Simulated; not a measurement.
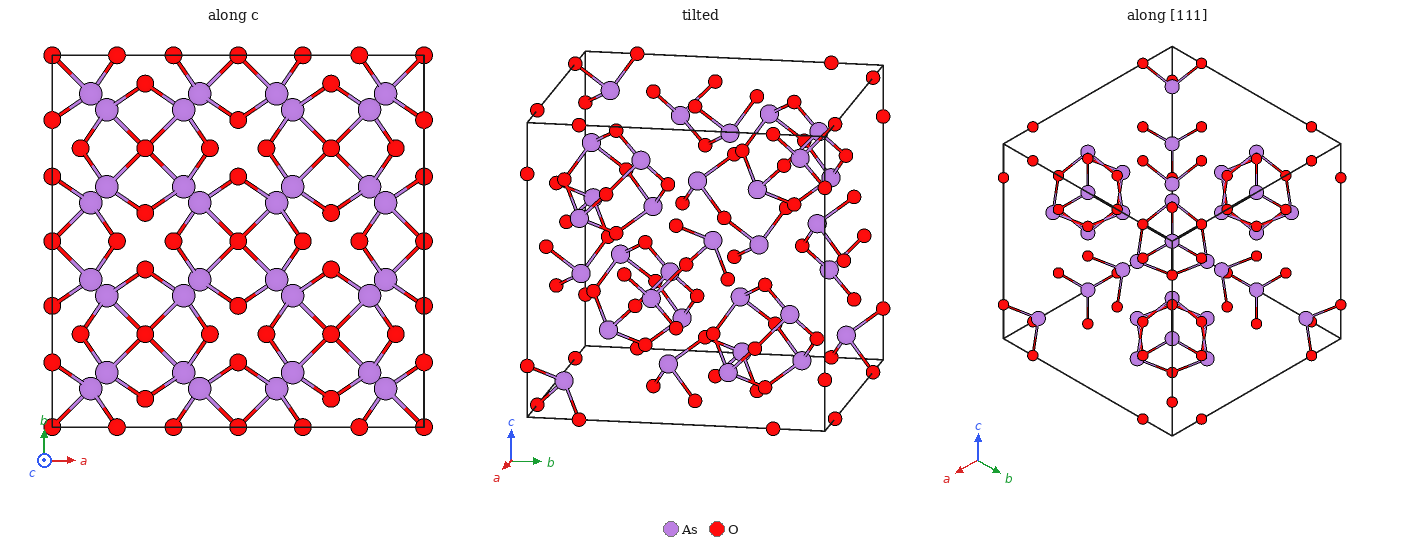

An orthographic ball-and-stick view of the structure, along the c axis, slightly off an axis and along [111]. One conventional unit cell is framed, with atoms on its boundary repeated.

Unit-cell dimensions: a = 11.08 Å, b = 11.08 Å, c = 11.08 Å, α = 90.00°, β = 90.00°, γ = 90.00°.

Treated as bonds: As–O up to 2.15 Å (cut-off distances).

The composition is As2O3.

Question: Which Bravais lattice does it have?

Answer: Face-centred cubic.

Question: Give the coordination environment of O.

Answer: Two As in a bent arrangement at about 1.8 Å.

Question: What surrounds each As atom?

Answer: Three O in a trigonal pyramidal arrangement at about 1.8 Å.

Question: How far does the bonding extend?

Answer: The bonds build separate As4O6 groups.

The initial geometry was a measured structure from the Crystallography Open Database. Earlier steps of the study may have refined or changed the cell and positions. The program was used for an electronic-structure calculation on it.

At this level of theory the cell isn't at rest (compressed, at 5 GPa and force components up to 0.7 eV/Å), so its distances can differ from those at equilibrium, the more so the softer the solid.

Time and hardware: a run of the calculation behind this (20 atoms in its input) needed 14 s (wall time) on one thread of Intel Xeon 6975P-C (Granite Rapids). Command: `dft run input.yaml --threads 1 --pin off --max-ram 2560MiB --backend cpu --events-out ev --progress --plain --runs-dir out`. The host was shared, and the program was a development build.
